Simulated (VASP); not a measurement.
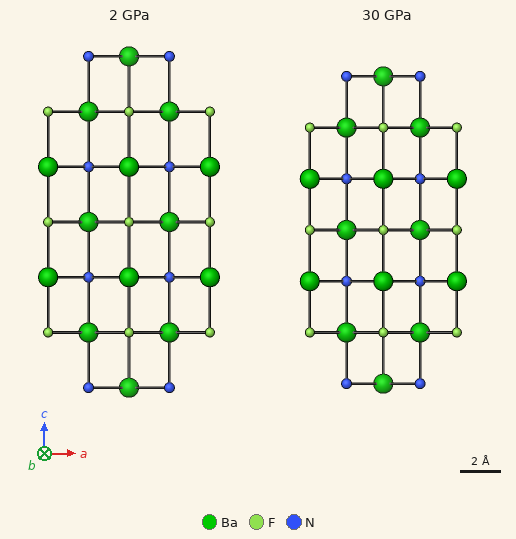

Crystalline Ba₂NF (set up in P4/mmm), relaxed (cell and atoms) at several target pressures. The picture shows the first and the last member. Style: ball-and-stick. Shown: the cell of the calculation, repeated 1 × 1 × 2 with one cell outlined, along the b axis.

Computed with VASP 6.6.1: PBE, VASP PAW PBE potentials, recommended. Settings: plane-wave cutoff 600 eV; k-point mesh 5 × 5 × 4; occupations fermi-dirac; smearing width 0.05 eV; no spin polarisation.

| pressure (GPa) | volume (Å³/atom) | a (Å) | c (Å) |
| --- | --- | --- | --- |
| 2 | 22.757 | 4.055 | 5.536 |
| 5 | 21.677 | 3.979 | 5.476 |
| 10 | ? | ? | ? |
| 20 | 18.637 | 3.770 | 5.245 |
| 30 | 17.441 | 3.686 | 5.135 |

Q: Fill in the missing row.

A: A parabola through three neighbouring rows (2, 5, 20) gives, with Lagrange weights, (−0.9259)(22.757) + (1.7778)(21.677) + (0.1481)(18.637) = 20.227 Å³/atom. The calculation gives 20.372 Å³/atom (a = 3.889 Å, c = 5.388 Å). The estimate is 0.145 Å³/atom too low. From the first member to the last: Ba–N 2.867 → 2.606 Å, Ba–F 2.867 → 2.606 Å, Ba–N 2.768 → 2.568 Å.

The whole series:

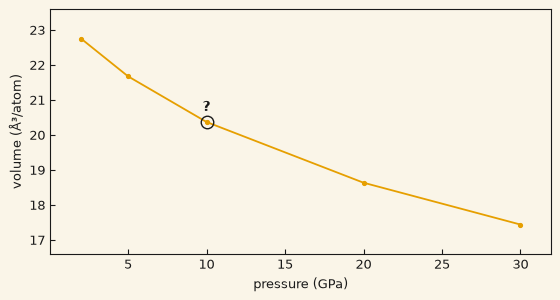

Timing: 5 timed runs behind this (PBE cell relaxation; inputs of 4 atoms) took 69 s to 3 min of wall time each (median 2.2 min), on one MPI rank of Intel Xeon 6975P-C (Granite Rapids). Launch command: `mpirun -np 1 vasp_std > vasp.out`. The hosts were shared, so the times are rough.
